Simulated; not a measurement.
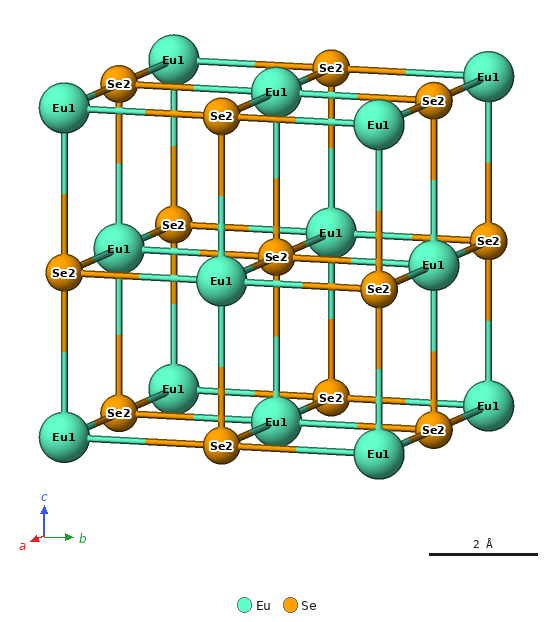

The structure (ball-and-stick view of the cell 4 times as large as that of the calculation, set on its symmetry axes, seen slightly off an axis; atoms are numbered from 1 in the order of the input). An atom can appear more than once, as a periodic image. Near neighbours in the periodic cell (some may lie outside the picture): Eu has 6 Se at 3.10 Å; Se has 6 Eu at 3.10 Å.

**Run report: EuSe, single-point calculation**

System: EuSe (Fm-3m, 2 atoms in the cell).
Method: DFT, LDA, plane waves, PAW.

The structure derives from an entry of the Crystallography Open Database. It belongs to a series of runs on one base structure; here: spiral at 0 of the way from GAMMA to L, mesh halved and not shifted, PAW files. Figures and captions count atoms from 1; the log counts them from 0 in places.

Output:
```
settings of this run that can trade accuracy for cost: output.eigenvalues: false. Do not mix this run's numbers with those of runs without the same settings; the input reference describes each key
band count auto-derived: 48, from the close of a first SCF at 42 (N_el = 33.0; filled up to band 33; 42 by the electrons, moments and atoms)
Engine: dft, x86_64-unknown-linux-gnu
Pseudopotentials: kind: paw
Pseudopotential: Eu, paw, valence charge 17, recommended cutoff 420 eV (normal), Eu.paw
Pseudopotential: Se, paw, valence charge 16, recommended cutoff 420 eV (normal), Se.paw
Functional definition: SPW92
  exchange = slater_x
  correlation = pw_c
Crystal: 2 atoms, lattice volume = 59.323 Å³
Basis set: ecut = 420 eV, 1211 PW (Γ)
Bands: 42, of which v1, the nominal top of the filled ones, is band 33 counted from 1 (32 counted from 0)
Symmetry: 48 space group operations
k-points: 16 of 216
Spin spiral: q = (0, 0, 0) of the reciprocal vectors; moments are told in the frame that turns with it, a site's in that at the site
Non-local potential: Eu, projectors of the file, l = 0: 3, l = 1: 2, l = 2: 2, l = 3: 3
Non-local potential: Se, projectors of the file, l = 0: 2, l = 1: 2, l = 2: 3, l = 3: 1
PAW form: soft (Blöchl's): semilocal exchange-correlation on the pseudo side does not see the compensation charge
PAW frozen core: Eu, regenerated for the run's functional, and the local potential with it (the file was generated under x = pbe(κ = 0.804, μ = 0.2195149727645171), c = pbe(β = 0.06672455060314922))
PAW frozen core: Se, regenerated for the run's functional, and the local potential with it (the file was generated under x = pbe(κ = 0.804, μ = 0.2195149727645171), c = pbe(β = 0.06672455060314922))
PAW one-centre angular grid: Eu, 590 points (default); XC on 64 Gauss nodes
PAW one-centre angular grid: Se, 590 points (default); XC on 64 Gauss nodes
Initial density: superposition of atomic densities (chi_scale 0.1, normalization cell)
Starting moments: Σ|m| = 6.8 μB on 1 of 2 sites
Initial wavefunctions: pseudopotential atomic-orbital guess
Functional: x = slater, c = lda
SCF iter   1: F=—  HF=-13951.433262 eV  |F-HF|=—  |Δ(HF+E_count)|=         —  Δρ=4.76e-1  dr2=3.01e0  dr2_m=3.08e1  ethr=3.10e-3  |M|=7.00e0 ∫|m|=7.21e0 μB  |m|>n=0.0e0 m-floor=0.0e0 τ_xc=9.4e-32  β_m=1.00  ⟨swp⟩=5.9  Hψ=2234  notcnv=0
preconditioner: auto → none  [insulator: Δε(μ)=0.718 eV  Ē_g=9.572 eV  σ=0.050 eV  W_gap=1.00  n_scr=14 (ndim 8)  ℏωp=22.1 eV  f_vac=0.000  D(μ)=0.00/eV (n_scr^D=0)  ε∞_Penn≈6.3]
SCF iter   2: F=—  HF=-13944.267324 eV  |F-HF|=—  |Δ(HF+E_count)|=    7.17e0  Δρ=2.52e-2  dr2=4.30e-1  dr2_m=5.46e-2  ethr=3.10e-3  |M|=6.91e0 ∫|m|=7.03e0 μB  |m|>n=2.4e-3 m-floor=0.0e0 τ_xc=5.2e-26  β_m=1.00  ⟨swp⟩=4.3  Hψ=1771  notcnv=0  defer=55
preconditioner: auto → Kerker (q_TF=auto, 2.474 Å⁻¹)  [metal: Δε(μ)=0.079 eV  Ē_g=10.368 eV  σ=0.050 eV  W_gap=0.35  n_scr=14 (ndim 8)  ℏωp=22.1 eV  f_vac=0.000  D(μ)=1.87/eV (n_scr^D=14)]
spin=Noncollinear: Kerker preconditioning applied to the charge; magnetization (m_x, m_y, m_z) channels mix plain (no charge-response kernel on spin).
SCF iter   3: F=—  HF=-13947.837130 eV  |F-HF|=—  |Δ(HF+E_count)|=    3.57e0  Δρ=2.82e-2  dr2=3.69e-1  dr2_m=1.08e-1  ethr=1.30e-3  |M|=7.00e0 ∫|m|=7.14e0 μB  |m|>n=1.3e-3 m-floor=0.0e0 τ_xc=2.2e-24  β_m=1.00  ⟨swp⟩=4.3  Hψ=1396  notcnv=0  defer=39
SCF iter   4: F=—  HF=-13950.398420 eV  |F-HF|=—  |Δ(HF+E_count)|=    2.56e0  Δρ=7.31e-2  dr2=2.75e0  dr2_m=7.26e-1  ethr=1.12e-3  |M|=6.67e0 ∫|m|=6.76e0 μB  |m|>n=5.8e-4 m-floor=0.0e0 τ_xc=2.3e-24  β_m=0.30  ⟨swp⟩=5.3  Hψ=2039  notcnv=0  defer=41
SCF iter   5: F=—  HF=-13951.807857 eV  |F-HF|=—  |Δ(HF+E_count)|=    1.41e0  Δρ=1.09e-2  dr2=2.95e-2  dr2_m=1.62e-2  ethr=1.12e-3  |M|=6.98e0 ∫|m|=7.10e0 μB  |m|>n=3.1e-5 m-floor=0.0e0 τ_xc=1.9e-24  β_m=1.00  ⟨swp⟩=4.5  Hψ=1433  notcnv=0  defer=26
SCF iter   6: F=—  HF=-13952.478618 eV  |F-HF|=—  |Δ(HF+E_count)|=   6.71e-1  Δρ=2.01e-2  dr2=2.04e-1  dr2_m=3.17e-2  ethr=8.95e-5  |M|=7.00e0 ∫|m|=7.12e0 μB  |m|>n=0.0e0 m-floor=0.0e0 τ_xc=8.8e-25  β_m=1.00  ⟨swp⟩=3.5  Hψ=1375  notcnv=0  defer=30
SCF iter   7: F=—  HF=-13952.751774 eV  |F-HF|=—  |Δ(HF+E_count)|=   2.73e-1  Δρ=5.57e-3  dr2=1.59e-2  dr2_m=2.11e-3  ethr=8.95e-5  |M|=6.98e0 ∫|m|=7.09e0 μB  |m|>n=0.0e0 m-floor=0.0e0 τ_xc=8.0e-25  β_m=1.00  ⟨swp⟩=4.9  Hψ=1305  notcnv=0  defer=32
SCF iter   8: F=—  HF=-13952.882201 eV  |F-HF|=—  |Δ(HF+E_count)|=   1.30e-1  Δρ=3.67e-3  dr2=6.63e-3  dr2_m=8.59e-4  ethr=4.80e-5  |M|=6.98e0 ∫|m|=7.09e0 μB  |m|>n=0.0e0 m-floor=0.0e0 τ_xc=5.6e-25  β_m=0.30  ⟨swp⟩=2.6  Hψ=1238  notcnv=0  defer=35
Mixer restart at iter 8: flushing history
spin-set hold released at iteration 8 (site moments contracting): the magnetisation degrees of freedom join the quasi-Newton model from the next iteration; the mixer history was flushed
SCF iter   9: F=—  HF=-13952.934888 eV  |F-HF|=—  |Δ(HF+E_count)|=   5.27e-2  Δρ=1.70e-3  dr2=2.53e-4  dr2_m=3.92e-4  ethr=2.01e-5  |M|=6.97e0 ∫|m|=7.08e0 μB  |m|>n=0.0e0 m-floor=0.0e0 τ_xc=4.1e-25  β_m=0.54  ⟨swp⟩=2.9  Hψ=1161  notcnv=0  defer=34
SCF iter  10: F=—  HF=-13952.989314 eV  |F-HF|=—  |Δ(HF+E_count)|=   5.44e-2  Δρ=4.71e-3  dr2=1.12e-2  dr2_m=1.73e-3  ethr=7.66e-7  |M|=6.98e0 ∫|m|=7.09e0 μB  |m|>n=0.0e0 m-floor=0.0e0 τ_xc=1.1e-24  β_m=0.44  ⟨swp⟩=3.0  Hψ=1510  notcnv=0  defer=34
SCF iter  11: F=—  HF=-13952.988560 eV  |F-HF|=—  |Δ(HF+E_count)|=   7.54e-4  Δρ=1.42e-3  dr2=9.95e-5  dr2_m=2.76e-4  ethr=7.66e-7  |M|=6.97e0 ∫|m|=7.08e0 μB  |m|>n=0.0e0 m-floor=0.0e0 τ_xc=8.0e-25  β_m=0.72  ⟨swp⟩=3.4  Hψ=1296  notcnv=0  defer=34
SCF iter  12: F=—  HF=-13952.988650 eV  |F-HF|=—  |Δ(HF+E_count)|=   8.99e-5  Δρ=7.00e-4  dr2=9.31e-5  dr2_m=6.65e-5  ethr=3.01e-7  |M|=6.97e0 ∫|m|=7.08e0 μB  |m|>n=0.0e0 m-floor=0.0e0 τ_xc=1.6e-24  β_m=0.86  ⟨swp⟩=2.0  Hψ=987  notcnv=0  defer=35
SCF iter  13: F=—  HF=-13952.988644 eV  |F-HF|=—  |Δ(HF+E_count)|=   5.85e-6  Δρ=2.32e-5  dr2=3.65e-7  dr2_m=1.98e-8  ethr=2.82e-7  |M|=6.97e0 ∫|m|=7.09e0 μB  |m|>n=0.0e0 m-floor=0.0e0 τ_xc=3.2e-24  β_m=0.86  ⟨swp⟩=2.0  Hψ=959  notcnv=0  defer=35
SCF iter  14: F=—  HF=-13952.988644 eV  |F-HF|=—  |Δ(HF+E_count)|=   2.33e-7  Δρ=1.86e-5  dr2=2.13e-7  dr2_m=3.12e-8  ethr=3.03e-10  |M|=6.97e0 ∫|m|=7.09e0 μB  |m|>n=0.0e0 m-floor=0.0e0 τ_xc=8.2e-25  β_m=0.93  ⟨swp⟩=3.8  Hψ=1863  notcnv=0
SCF iter  15: F=-13952.988644 eV  HF=-13952.988644 eV  |F-HF|=4.06e-8  |Δ(HF+E_count)|=   3.44e-8  Δρ=6.61e-6  dr2=3.83e-8  dr2_m=2.09e-9  ethr=3.03e-10  |M|=6.97e0 ∫|m|=7.09e0 μB  |m|>n=0.0e0 m-floor=0.0e0 τ_xc=3.5e-25  ⟨swp⟩=1.9  Hψ=1900  notcnv=0
SCF 1, on 42 bands, converged in 15 iterations: F = -13952.988644 eV; the run's SCF on all bands comes behind
  greatest PAW one-centre occupation: 1.000 electrons in one spin orbital (limit 2), on the Se atom at site 1 (counted from 0), in its partial waves of l = 2
The result of the SCF on 42 bands, without forces or a stress, told ahead of the SCF on all bands, whose result is the run's:
SCF converged after 15 iterations
Magnetization: |M| = 6.9721 μB,  M = (+6.9721, +0.0000, +0.0000) μB
Absolute magnetization: 7.0810 μB (∫|m|, with the PAW one-centre terms)
  site 0: m = (+6.7899, +0.0000, +0.0000) μB, |m| = 6.7899 μB  (R = 1.28 Å)
  site 1: m = (-0.0501, +0.0000, +0.0000) μB, |m| = 0.0501 μB  (R = 1.28 Å)
Free energy (F): -13952.988644 eV
Harris-Foulkes:  -13952.988644 eV  (|F-HF|=4.06e-8)
Internal energy: -13952.977427 eV  (E = F + TS)
E sigma→0 (E₀):  -13952.983036 eV
Entropy (-TS):   -0.011217 eV (-5.609 meV/atom)
Fermi energy:    10.213809 eV
--- Per-component energies (eV) ---
  E_band       = -387.073430
  E_kinetic    = 471.318792
  E_local      = -4420.147887  (includes V_loc(G=0)·N_el)
  E_nonlocal   = -109.946853
  E_hartree    = 1993.401733
  E_xc         = -279.989806
  E_vxc        = -301.918878  (∫ρ·V_xc dr)
  E_paw        = -8015.630436  (= ΣΔE_a)
  E_vpaw       = -13.168741  (= ΣTr[D̂ρ^β])
  E_aug_tail   = -0.000616  (compensation charges beyond the density's cutoff)
  E_ewald      = -3595.334603
  E_core_change = 3.352251  (= ΣΔE_core)
  E_smearing   = -0.011217  (= −TS)
  E_closure    = 0.000000  (closes the sum)
  Σ components = -13952.988644   (vs F -13952.988644, Δ=0.00e0)
Bands: 48, of which v1, the nominal top of the filled ones, is band 33 counted from 1 (32 counted from 0)
Spin spiral: q = (0, 0, 0) of the reciprocal vectors; moments are told in the frame that turns with it, a site's in that at the site
Initial density: handed on by an earlier stage of this run
Starting moments: Σ|m| = 6.8 μB on 1 of 2 sites; this step starts from the density that it was given
iter 1 solved again at ethr=3.42e-8 eV; its pass at ethr=3.10e-3 eV (dr2=1.13e-5 eV) is discarded
SCF iter   1: F=—  HF=-13952.988644 eV  |F-HF|=—  |Δ(HF+E_count)|=         —  Δρ=6.51e-6  dr2=3.79e-8  dr2_m=2.04e-9  ethr=3.42e-8  |M|=6.97e0 ∫|m|=7.09e0 μB  |m|>n=0.0e0 m-floor=0.0e0 τ_xc=1.2e-24  β_m=0.30  ⟨swp⟩=3.7  Hψ=5243  notcnv=0
preconditioner: auto → none  [insulator: Δε(μ)=0.139 eV  Ē_g=11.231 eV  σ=0.050 eV  W_gap=0.60  n_scr=14 (ndim 8)  ℏωp=22.1 eV  f_vac=0.007  D(μ)=0.93/eV (n_scr^D=0)  ε∞_Penn≈4.9]
SCF iter   2: F=-13952.988644 eV  HF=-13952.988644 eV  |F-HF|=8.76e-9  |Δ(HF+E_count)|=   1.26e-8  Δρ=5.15e-6  dr2=1.50e-8  dr2_m=2.19e-9  ethr=1.15e-10  |M|=6.97e0 ∫|m|=7.09e0 μB  |m|>n=0.0e0 m-floor=0.0e0 τ_xc=4.3e-25  ⟨swp⟩=3.8  Hψ=2012  notcnv=0
SCF 2 converged in 2 iterations: F = -13952.988644 eV  dr2 = 1.50e-8
```

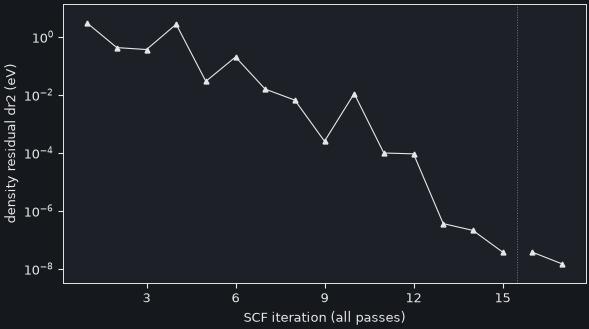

Convergence of the self-consistent field: density residual dr2 against the SCF iteration. The dotted line parts a first SCF on fewer bands from the closing SCF on all bands, which starts from the first one's density. The passes take 15 and 2 iterations.

```
SCF converged after 17 iterations (15 of them on 42 bands)
Magnetization: |M| = 6.9721 μB,  M = (+6.9721, +0.0000, +0.0000) μB
Absolute magnetization: 7.0810 μB (∫|m|, with the PAW one-centre terms)
  site 0: m = (+6.7898, +0.0000, +0.0000) μB, |m| = 6.7898 μB  (R = 1.28 Å)
  site 1: m = (-0.0500, -0.0000, +0.0000) μB, |m| = 0.0500 μB  (R = 1.28 Å)
Free energy (F): -13952.988644 eV
Harris-Foulkes:  -13952.988644 eV  (|F-HF|=8.76e-9)
Internal energy: -13952.977426 eV  (E = F + TS)
E sigma→0 (E₀):  -13952.983035 eV
Entropy (-TS):   -0.011219 eV (-5.609 meV/atom)
Fermi energy:    10.214016 eV
--- Per-component energies (eV) ---
  E_band       = -387.066780
  E_kinetic    = 471.318503
  E_local      = -4420.133436  (includes V_loc(G=0)·N_el)
  E_nonlocal   = -109.949163
  E_hartree    = 1993.390533
  E_xc         = -279.989911
  E_vxc        = -301.919057  (∫ρ·V_xc dr)
  E_paw        = -8015.630982  (= ΣΔE_a)
  E_vpaw       = -13.166469  (= ΣTr[D̂ρ^β])
  E_aug_tail   = -0.000616  (compensation charges beyond the density's cutoff)
  E_ewald      = -3595.334603
  E_core_change = 3.352251  (= ΣΔE_core)
  E_smearing   = -0.011219  (= −TS)
  E_closure    = -0.000000  (closes the sum)
  Σ components = -13952.988644   (vs F -13952.988644, Δ=0.00e0)
settings of this run that can trade accuracy for cost: output.eigenvalues: false. Do not mix this run's numbers with those of runs without the same settings; the input reference describes each key
```

The run was set up as follows.

The input:
```yaml
crystal:
  lattice:
    - [0.0, 3.0955, 3.0955]
    - [3.0955, 0.0, 3.0955]
    - [3.0955, 3.0955, 0.0]
  atoms:
    - { symbol: Eu, position: [0.0, 0.0, 0.0], spin: 6.8, spin_axis: [1.0, 0.0, 0.0] }
    - { symbol: Se, position: [0.5, 0.5, 0.5] }
magnetization:
  noncollinear: true
  spin_spiral: { q: [0.0, 0.0, 0.0] }
kpoints:
  mp_grid: { grid: [6, 6, 6] }
scf:
  occupations: { method: fermi_dirac, width: 0.05 }
hamiltonian:
  xc: lda
  pseudopotentials: { kind: paw }
output:
  eigenvalues: false
```

Launched with:
```bash
dft run input.yaml --threads 2 --pin off --max-ram 5120MiB --backend cpu --events-out ev --progress --plain --runs-dir out
```

Key numbers:

```csv
quantity,value
outcome,converged
space group (tolerance 0.01 Å),Fm-3m (225)
electrons treated,33
free energy,−13952.9886 eV
Fermi energy,10.214 eV
net moment of the cell,6.97 μB
integrated absolute moment,7.08 μB
hardware,"2 threads of Intel Xeon @ 2.60GHz (Ice Lake), 24 GiB of memory available, shared host"
wall time,9.6 s (CPU time 19 s)
peak memory,0.48 GiB
```

Notes:

Settings chosen away from the usual ones: spiral at 0 of the way from GAMMA to L, mesh halved and not shifted, PAW files. These settings are looser than, or depart from, a standard set-up, so the numbers are not reference values for this system.
